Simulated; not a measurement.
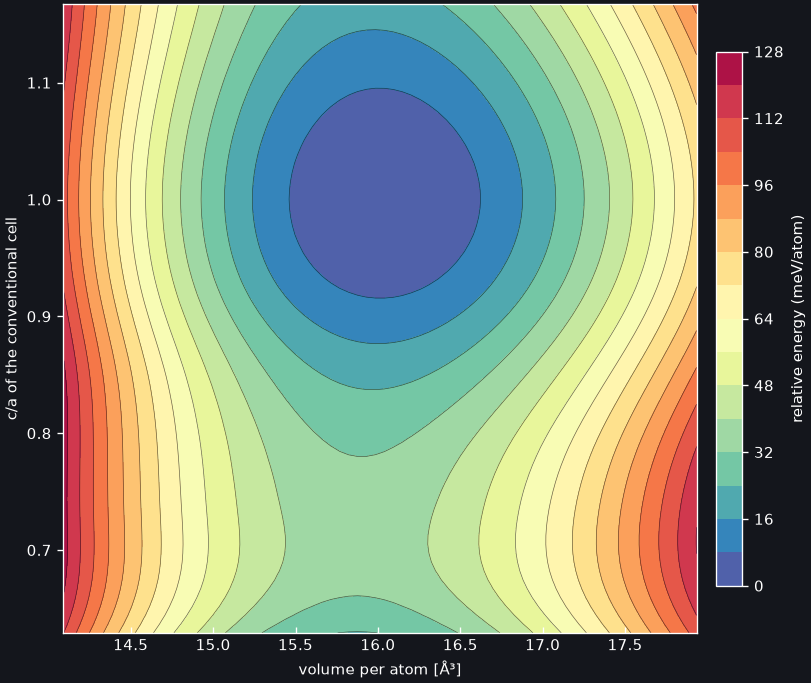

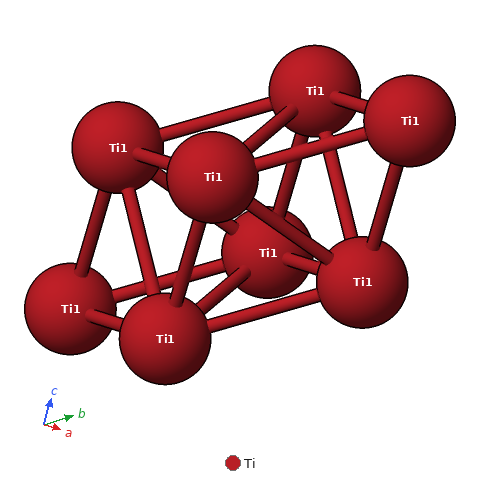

Energy landscape of Ti (Fm-3m, No. 225; 1 atom in the cell). The energy is mapped over volume and the cell's shape. The first coordinate is: volume per atom; the second: c/a of the conventional cell. Nothing is relaxed (symmetry fixes all fractional coordinates). Grid: 7 × 9 points. Points are written as (first, second). Energies: meV/atom, counted from the lowest grid point. The calculation used an electronic-structure code, DFT LDA, scalar-relativistic, plane waves, PAW. Settings: cutoff 520 eV, k-mesh 22×22×22, gaussian smearing 0.15 eV, no spin polarisation.

In the figure: filled contours. Between grid points the surface is interpolated. The second picture is the structure at the lowest point

> Summarise what can be read from the map.

The lowest grid point is at (16.01 Å³, 1.000) [fcc]. The energy also falls towards the edge at (16.01 Å³, 0.629) (24 meV/atom above the lowest), where a further well may lie outside the range. The highest grid point, (14.09 Å³, 0.793), lies 123 meV/atom above the lowest. Round the minimum the two coordinates are nearly uncoupled.

The input of one point:

```yaml
crystal:
  lattice:
    - [0.0, 2.0005340298, 2.0005340298]
    - [2.0005340298, 0.0, 2.0005340298]
    - [2.0005340298, 2.0005340298, 0.0]
  atoms:
    - { symbol: Ti, position: [0.0, 0.0, 0.0] }
basis:
  ecutwfc: 520.0
kpoints:
  mp_grid: { grid: [22, 22, 22] }
hamiltonian:
  xc: lda
  pseudopotentials: { kind: paw, paw: { folder: soft_1 } }
scf:
  occupations: { method: gaussian, width: 0.15 }
output:
  forces: true
  stress: true
  eigenvalues: true
  write_density: true
  write_potential: true
  elf: true
  volumetric_format: npy
```

Each point was launched as `dft run input.yaml --threads 1 --pin off --max-ram 2048MiB --backend cpu --events-out ev --progress --plain --runs-dir out`. The whole map (63 points run) took 3.6 min on 1 thread of AMD EPYC 9R45 96-Core Processor (Zen 5) (shared host).
